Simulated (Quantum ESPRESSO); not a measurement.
## Single-point calculation of SiO2 (part 1 of 2)

- system: SiO2 (P4₃2₁2, 12 atoms in the cell)
- method: Kohn-Sham DFT of a periodic cell, LDA, GBRV 1.5 LDA, no spin polarisation (Quantum ESPRESSO 7.5)

The structure derives from a Materials Project entry. The volume is scaled by 0.94.

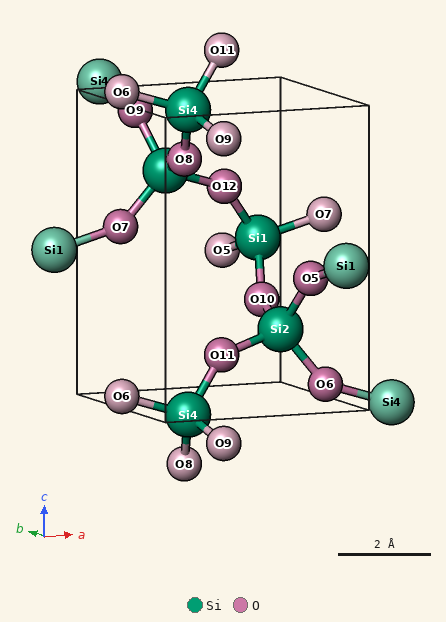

Figure 1. The structure as given in the input (ball-and-stick view of the cell of the calculation, seen slightly off an axis; neighbours outside the cell are drawn fainter; atoms are numbered from 1 in the order of the input).

Summary:

| quantity | value |
| --- | --- |
| outcome | converged |
| space group (tolerance 0.01 Å) | P4₃2₁2 (96) |
| electrons treated | 64 |
| free energy | −4056.4828 eV |
| Fermi energy | 5.922 eV |
| gap on the k-point mesh | 5.81 eV |
| pressure | 10.72 GPa |
| largest force (length of the vector) | 0.697 eV/Å |
| hardware | 2 threads of Arm Neoverse V1, 24 GiB of memory available, shared host |
| wall time | 97 s (CPU time 3.2 min) |
| peak memory | 0.7 GiB |

Notes:

The cell is under a pressure of 10.7 GPa at this level, so it is not at its volume of zero pressure.

The input:
```
&CONTROL
  calculation = 'scf'
  prefix = 'pwscf'
  outdir = './tmp'
  pseudo_dir = './pseudo'
  tprnfor = .true.
  tstress = .true.
  disk_io = 'nowf'
/
&SYSTEM
  ibrav = 0
  nat = 12
  ntyp = 2
  ecutwfc = 45
  ecutrho = 360
  nbnd = 43
  occupations = 'smearing'
  smearing = 'fd'
  degauss = 0.00367493
/
&ELECTRONS
  conv_thr = 2.4d-09
  electron_maxstep = 120
  mixing_beta = 0.5
/
ATOMIC_SPECIES
Si    28.0850 si_lda_v1.uspp.F.UPF
O     15.9990 o_lda_v1.2.uspp.F.UPF
CELL_PARAMETERS angstrom
   4.8740176908    0.0000000000    0.0000000000
   0.0000000000    4.8740176908    0.0000000000
   0.0000000000    0.0000000000    6.7600154332
ATOMIC_POSITIONS crystal
Si     0.8032465600    0.8032465600    0.5000000000
Si     0.6967534400    0.3032465600    0.2500000000
Si     0.3032465600    0.6967534400    0.7500000000
Si     0.1967534400    0.1967534400    0.0000000000
O      0.7617576300    0.1103870700    0.4320415600
O      0.8896129300    0.2382423700    0.0679584400
O      0.1103870700    0.7617576300    0.5679584400
O      0.2617576300    0.3896129300    0.8179584400
O      0.2382423700    0.8896129300    0.9320415600
O      0.7382423700    0.6103870700    0.3179584400
O      0.3896129300    0.2617576300    0.1820415600
O      0.6103870700    0.7382423700    0.6820415600
K_POINTS automatic
6 6 4 0 0 0
```

Launch command:
```bash
OMP_NUM_THREADS=1 mpirun -n 2 pw.x -nk 2 -in pw.in > pw.out
```

The program's output:
```
This program is part of the open-source Quantum ESPRESSO suite
     for quantum simulation of materials; please cite
         "P. Giannozzi et al., J. Phys.:Condens. Matter 21 395502 (2009);
         "P. Giannozzi et al., J. Phys.:Condens. Matter 29 465901 (2017);
         "P. Giannozzi et al., J. Chem. Phys. 152 154105 (2020);
          URL
     in publications or presentations arising from this work. More details at

     Message from routine setup:
     using ibrav=0 with symmetry is DISCOURAGED, use correct ibrav instead

     K-points division:     npool     =       2
     Subspace diagonalization in iterative solution of the eigenvalue problem:
     a serial algorithm will be used

     G-vector sticks info
     --------------------
     sticks:   dense  smooth     PW     G-vecs:    dense   smooth      PW
     Sum        2433    1209    349               125013    44127    6937

     Using Slab Decomposition

     bravais-lattice index     =            0
     lattice parameter (alat)  =       9.2106  a.u.
     unit-cell volume          =    1083.7235 (a.u.)^3
     number of atoms/cell      =           12
     number of atomic types    =            2
     number of electrons       =        64.00
     number of Kohn-Sham states=           43
     kinetic-energy cutoff     =      45.0000  Ry
     charge density cutoff     =     360.0000  Ry
     scf convergence threshold =      2.4E-09
     mixing beta               =       0.5000
     number of iterations used =            8  plain     mixing
     Exchange-correlation= SLA  PZ   NOGX NOGC
                           (   1   1   0   0   0   0   0)

     celldm(1)=   9.210559  celldm(2)=   0.000000  celldm(3)=   0.000000
     celldm(4)=   0.000000  celldm(5)=   0.000000  celldm(6)=   0.000000

     crystal axes: (cart. coord. in units of alat)
               a(1) = (   1.000000   0.000000   0.000000 )
               a(2) = (   0.000000   1.000000   0.000000 )
               a(3) = (   0.000000   0.000000   1.386949 )

     reciprocal axes: (cart. coord. in units 2 pi/alat)
               b(1) = (  1.000000  0.000000  0.000000 )
               b(2) = (  0.000000  1.000000  0.000000 )
               b(3) = (  0.000000  0.000000  0.721007 )

     PseudoPot. # 1 for Si read from file:
     si_lda_v1.uspp.F.UPF
     Pseudo is Ultrasoft + core correction, Zval =  4.0
     Generated by new atomic code, or converted to UPF format
     Using radial grid of  899 points,  6 beta functions with:
                l(1) =   0
                l(2) =   0
                l(3) =   1
                l(4) =   1
                l(5) =   2
                l(6) =   2
     Q(r) pseudized with  8 coefficients,  rinner =    0.900   0.900   0.900
                                                       0.900   0.900

     PseudoPot. # 2 for O  read from file:
     o_lda_v1.2.uspp.F.UPF
     Pseudo is Ultrasoft + core correction, Zval =  6.0
     Generated by new atomic code, or converted to UPF format
     Using radial grid of  737 points,  5 beta functions with:
                l(1) =   0
                l(2) =   0
                l(3) =   1
                l(4) =   1
                l(5) =   2
     Q(r) pseudized with  8 coefficients,  rinner =    0.900   0.900   0.900
                                                       0.900   0.900

     atomic species   valence    mass     pseudopotential
     Si                4.00    28.08500     Si( 1.00)
     O                 6.00    15.99900     O ( 1.00)

      8 Sym. Ops. (no inversion) found ( 6 have fractional translation)

   Cartesian axes

     site n.     atom                  positions (alat units)
         1        Si     tau(   1) = (   0.8032466   0.8032466   0.6934747  )
         2        Si     tau(   2) = (   0.6967534   0.3032466   0.3467373  )
         3        Si     tau(   3) = (   0.3032466   0.6967534   1.0402120  )
         4        Si     tau(   4) = (   0.1967534   0.1967534   0.0000000  )
         5        O      tau(   5) = (   0.7617576   0.1103871   0.5992197  )
         6        O      tau(   6) = (   0.8896129   0.2382424   0.0942549  )
         7        O      tau(   7) = (   0.1103871   0.7617576   0.7877296  )
         8        O      tau(   8) = (   0.2617576   0.3896129   1.1344669  )
         9        O      tau(   9) = (   0.2382424   0.8896129   1.2926944  )
        10        O      tau(  10) = (   0.7382424   0.6103871   0.4409922  )
        11        O      tau(  11) = (   0.3896129   0.2617576   0.2524824  )
        12        O      tau(  12) = (   0.6103871   0.7382424   0.9459571  )

     number of k points=    30  Fermi-Dirac smearing, width (Ry)=  0.0037
                       cart. coord. in units 2pi/alat
        k(    1) = (   0.0000000   0.0000000   0.0000000), wk =   0.0138889
        k(    2) = (   0.0000000   0.0000000   0.1802517), wk =   0.0277778
        k(    3) = (   0.0000000   0.0000000  -0.3605034), wk =   0.0138889
        k(    4) = (   0.0000000   0.1666667   0.0000000), wk =   0.0555556
        k(    5) = (   0.0000000   0.1666667   0.1802517), wk =   0.1111111
        k(    6) = (   0.0000000   0.1666667  -0.3605034), wk =   0.0555556
        k(    7) = (   0.0000000   0.3333333   0.0000000), wk =   0.0555556
        k(    8) = (   0.0000000   0.3333333   0.1802517), wk =   0.1111111
        k(    9) = (   0.0000000   0.3333333  -0.3605034), wk =   0.0555556
        k(   10) = (   0.0000000  -0.5000000   0.0000000), wk =   0.0277778
        k(   11) = (   0.0000000  -0.5000000   0.1802517), wk =   0.0555556
        k(   12) = (   0.0000000  -0.5000000  -0.3605034), wk =   0.0277778
        k(   13) = (   0.1666667   0.1666667   0.0000000), wk =   0.0555556
        k(   14) = (   0.1666667   0.1666667   0.1802517), wk =   0.1111111
        k(   15) = (   0.1666667   0.1666667  -0.3605034), wk =   0.0555556
        k(   16) = (   0.1666667   0.3333333   0.0000000), wk =   0.1111111
        k(   17) = (   0.1666667   0.3333333   0.1802517), wk =   0.2222222
        k(   18) = (   0.1666667   0.3333333  -0.3605034), wk =   0.1111111
        k(   19) = (   0.1666667  -0.5000000   0.0000000), wk =   0.0555556
        k(   20) = (   0.1666667  -0.5000000   0.1802517), wk =   0.1111111
        k(   21) = (   0.1666667  -0.5000000  -0.3605034), wk =   0.0555556
        k(   22) = (   0.3333333   0.3333333   0.0000000), wk =   0.0555556
        k(   23) = (   0.3333333   0.3333333   0.1802517), wk =   0.1111111
        k(   24) = (   0.3333333   0.3333333  -0.3605034), wk =   0.0555556
        k(   25) = (   0.3333333  -0.5000000   0.0000000), wk =   0.0555556
        k(   26) = (   0.3333333  -0.5000000   0.1802517), wk =   0.1111111
        k(   27) = (   0.3333333  -0.5000000  -0.3605034), wk =   0.0555556
        k(   28) = (  -0.5000000  -0.5000000   0.0000000), wk =   0.0138889
        k(   29) = (  -0.5000000  -0.5000000   0.1802517), wk =   0.0277778
        k(   30) = (  -0.5000000  -0.5000000  -0.3605034), wk =   0.0138889

     Dense  grid:   125013 G-vectors     FFT dimensions: (  60,  60,  80)

     Smooth grid:    44127 G-vectors     FFT dimensions: (  40,  40,  60)

     Check: negative core charge=   -0.000001

     Initial potential from superposition of free atoms

     starting charge      63.9976, renormalised to      64.0000
     Starting wfcs are   48 randomized atomic wfcs

     Self-consistent Calculation

     iteration #  1     ecut=    45.00 Ry     beta= 0.50
     Davidson diagonalization with overlap
     ethr =  1.00E-02,  avg # of iterations =  3.8

     total energy              =    -297.19201859 Ry
     estimated scf accuracy    <       3.26692617 Ry

     iteration #  2     ecut=    45.00 Ry     beta= 0.50
     Davidson diagonalization with overlap
     ethr =  5.10E-03,  avg # of iterations =  2.0

     total energy              =    -298.11316624 Ry
     estimated scf accuracy    <       0.30954863 Ry

     iteration #  3     ecut=    45.00 Ry     beta= 0.50
     Davidson diagonalization with overlap
     ethr =  4.84E-04,  avg # of iterations =  5.0

     total energy              =    -298.14092373 Ry
     estimated scf accuracy    <       0.02474542 Ry

     iteration #  4     ecut=    45.00 Ry     beta= 0.50
     Davidson diagonalization with overlap
     ethr =  3.87E-05,  avg # of iterations =  6.0

     total energy              =    -298.14583888 Ry
     estimated scf accuracy    <       0.00817399 Ry

     iteration #  5     ecut=    45.00 Ry     beta= 0.50
     Davidson diagonalization with overlap
     ethr =  1.28E-05,  avg # of iterations =  2.6

     total energy              =    -298.14553578 Ry
     estimated scf accuracy    <       0.00168705 Ry

     iteration #  6     ecut=    45.00 Ry     beta= 0.50
     Davidson diagonalization with overlap
     ethr =  2.64E-06,  avg # of iterations =  4.6

     total energy              =    -298.14596270 Ry
     estimated scf accuracy    <       0.00000920 Ry

     iteration #  7     ecut=    45.00 Ry     beta= 0.50
     Davidson diagonalization with overlap
     ethr =  1.44E-08,  avg # of iterations =  5.2

     total energy              =    -298.14598496 Ry
     estimated scf accuracy    <       0.00000096 Ry

     iteration #  8     ecut=    45.00 Ry     beta= 0.50
     Davidson diagonalization with overlap
     ethr =  1.50E-09,  avg # of iterations =  2.0

     total energy              =    -298.14598556 Ry
     estimated scf accuracy    <       0.00000012 Ry

     iteration #  9     ecut=    45.00 Ry     beta= 0.50
     Davidson diagonalization with overlap
     ethr =  1.94E-10,  avg # of iterations =  1.4

     total energy              =    -298.14598556 Ry
     estimated scf accuracy    <       0.00000001 Ry

     iteration # 10     ecut=    45.00 Ry     beta= 0.50
     Davidson diagonalization with overlap
     ethr =  2.26E-11,  avg # of iterations =  2.1

     End of self-consistent calculation

          k = 0.0000 0.0000 0.0000 (  5455 PWs)   bands (ev):

   -17.9330 -16.9228 -16.9228 -15.5995 -15.5542 -15.5524 -15.5365 -15.5365
    -8.0946  -5.9078  -5.9078  -4.4394  -4.3035  -4.3035  -3.7382  -3.5591
    -1.6117  -1.5946  -1.5946  -0.9656  -0.8920  -0.5766  -0.3070  -0.2712
    -0.2712   0.1679   0.1679   0.2970   0.8831   1.3007   1.3007   1.6036
     7.4127  10.4812  10.4812  11.0738  11.0738  11.4558  11.8560  12.7709
    13.0162  13.0164  13.5398

          k = 0.0000 0.0000 0.1803 (  5503 PWs)   bands (ev):

   -17.8623 -17.3327 -16.4712 -15.7208 -15.5509 -15.5508 -15.5405 -15.5374
    -7.9050  -6.6757  -5.2325  -4.5169  -4.2777  -4.1785  -3.8630  -3.6756
    -1.5629  -1.5429  -1.4411  -0.9108  -0.8052  -0.5498  -0.4715  -0.3911
    -0.3156  -0.2064   0.4180   0.6451   0.9301   1.0809   1.2700   1.4768
     7.7765   9.8032  10.7463  11.1446  11.3978  11.4061  11.6095  12.9872
    13.0064  13.0132  13.0372

          k = 0.0000 0.0000-0.3605 (  5492 PWs)   bands (ev):

   -17.6561 -17.6561 -16.0417 -16.0417 -15.5462 -15.5462 -15.5435 -15.5435
    -7.3901  -7.3901  -4.7646  -4.7646  -4.1040  -4.1040  -3.9370  -3.9370
    -1.4972  -1.4972  -1.0848  -1.0848  -0.6625  -0.6625  -0.4442  -0.4442
    -0.4308  -0.4308   0.7178   0.7178   1.0265   1.0265   1.1797   1.1797
     8.7018   8.7018  11.0766  11.0766  11.4227  11.4227  12.1661  12.1661
    12.8574  12.8575  13.2112

          k = 0.0000 0.1667 0.0000 (  5528 PWs)   bands (ev):

   -17.8684 -16.9884 -16.8465 -15.6550 -15.6053 -15.5725 -15.5507 -15.5370
    -7.9364  -6.0608  -5.7388  -4.3661  -4.3611  -4.2438  -3.7654  -3.5812
    -1.8213  -1.5341  -1.4656  -0.9062  -0.8868  -0.5201  -0.5045  -0.2884
    -0.2457   0.0231   0.2912   0.3465   0.8171   1.2018   1.2704   1.5137
     7.7103  10.5478  10.5517  11.1302  11.1306  11.5463  11.8809  11.8975
    12.9671  13.0684  13.3502

          k = 0.0000 0.1667 0.1803 (  5519 PWs)   bands (ev):

   -17.8015 -17.3061 -16.4938 -15.7994 -15.5776 -15.5653 -15.5476 -15.5386
    -7.7657  -6.6450  -5.2234  -4.5002  -4.2355  -4.1738  -3.8692  -3.6870
    -1.7242  -1.4971  -1.3854  -0.9462  -0.8462  -0.6475  -0.4577  -0.3243
    -0.2773  -0.1618   0.3241   0.6501   0.9239   1.0067   1.1660   1.4764
     8.0420   9.9259  10.8050  11.1147  11.3820  11.5072  11.6478  12.1522
    12.6684  12.9439  13.1792

          k = 0.0000 0.1667-0.3605 (  5502 PWs)   bands (ev):

   -17.6073 -17.6073 -16.1019 -16.1019 -15.5662 -15.5662 -15.5426 -15.5426
    -7.2985  -7.2985  -4.7586  -4.7586  -4.0883  -4.0883  -3.9264  -3.9264
    -1.5058  -1.5058  -1.2373  -1.2373  -0.7088  -0.7088  -0.4119  -0.4119
    -0.2965  -0.2965   0.6256   0.6256   0.9039   0.9039   1.2640   1.2640
     8.8999   8.8999  11.0579  11.0579  11.4600  11.4600  12.1280  12.1280
    12.4011  12.4011  13.1857

          k = 0.0000 0.3333 0.0000 (  5542 PWs)   bands (ev):

   -17.6881 -17.1746 -16.6288 -15.9477 -15.6182 -15.6093 -15.5468 -15.5388
    -7.5237  -6.4605  -5.3229  -4.5508  -4.2024  -4.0486  -3.8668  -3.6517
    -1.9058  -1.4363  -1.3551  -1.0432  -0.8963  -0.8192  -0.5923  -0.2072
    -0.2047   0.0799   0.1211   0.5778   0.8222   0.9846   1.1862   1.2782
     8.4771  10.5679  10.7155  10.8543  11.3235  11.3375  11.8680  12.0111
    12.4930  12.5131  12.8959

          k = 0.0000 0.3333 0.1803 (  5533 PWs)   bands (ev):
```
